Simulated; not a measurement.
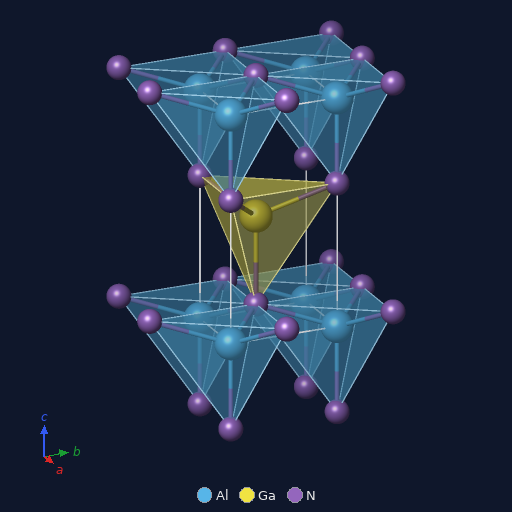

System: AlGaN₂, space group P3m1 (No. 156). The picture shows the conventional cell.

The given structure:
```
CELL_PARAMETERS angstrom
2.98997 0.00000 0.00000
-1.49498 2.58939 0.00000
0.00000 0.00000 4.83008
ATOMIC_POSITIONS crystal
Al 0.00000 0.00000 0.00041
Ga 0.66667 0.33333 0.49686
N 0.66667 0.33333 0.11190
N 0.00000 0.00000 0.62723
```

Calculation: harmonic phonon frequencies at the zone centre with atoms at rest in the given cell, without the long-range term of polar modes, the three translations left out, imaginary frequencies are negative; plane waves with PAW datasets, Γ-centred k mesh. Level: LDA, no spin polarisation.

- wave cutoff: 420 eV
- k mesh: 12×12×6
- occupations: fixed
- pressure: 35 GPa
- phonon method: linear response

Predict the zone-centre optical phonon frequencies (the three acoustic modes are left out).

No frequency is imaginary, so the structure is stable to these displacements (zone-boundary modes weren't tested here). The highest mode lies at 843.6 cm⁻¹ (without the field of polar modes). The optical modes lie at 171.6 (×2), 482.7, 698.4 (×2), 713.3, 794.0 (×2), 843.6 cm⁻¹.

| frequency (cm⁻¹) |
| --- |
| 171.6 |
| 171.6 |
| 482.7 |
| 698.4 |
| 698.4 |
| 713.3 |
| 794.0 |
| 794.0 |
| 843.6 |

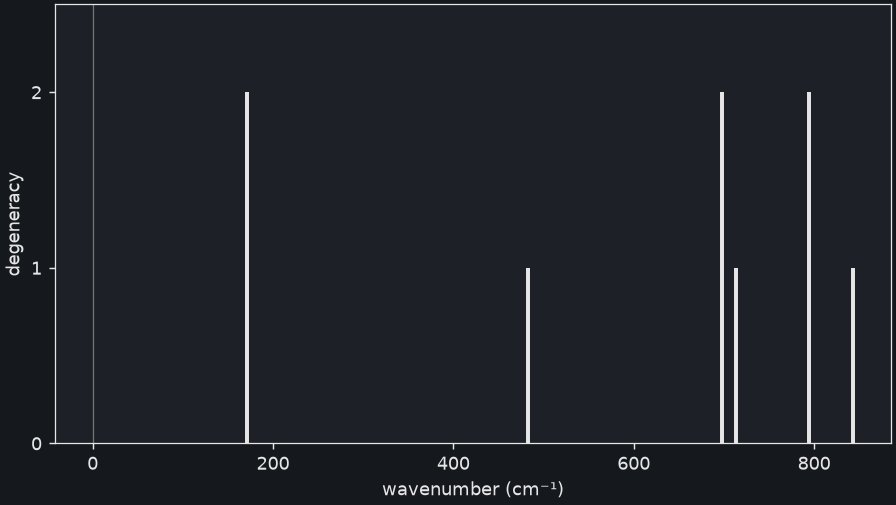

Timing: the LDA phonon run behind this took 2.5 min (wall time) on one thread of Intel Xeon 6975P-C (Granite Rapids), with a peak memory of 1.3 GiB. Launch command: `dft run input.yaml --threads 1 --pin off --max-ram 3072MiB --backend cpu --events-out ev --progress --plain --runs-dir out`. The host was shared with other jobs. The program was a development build.
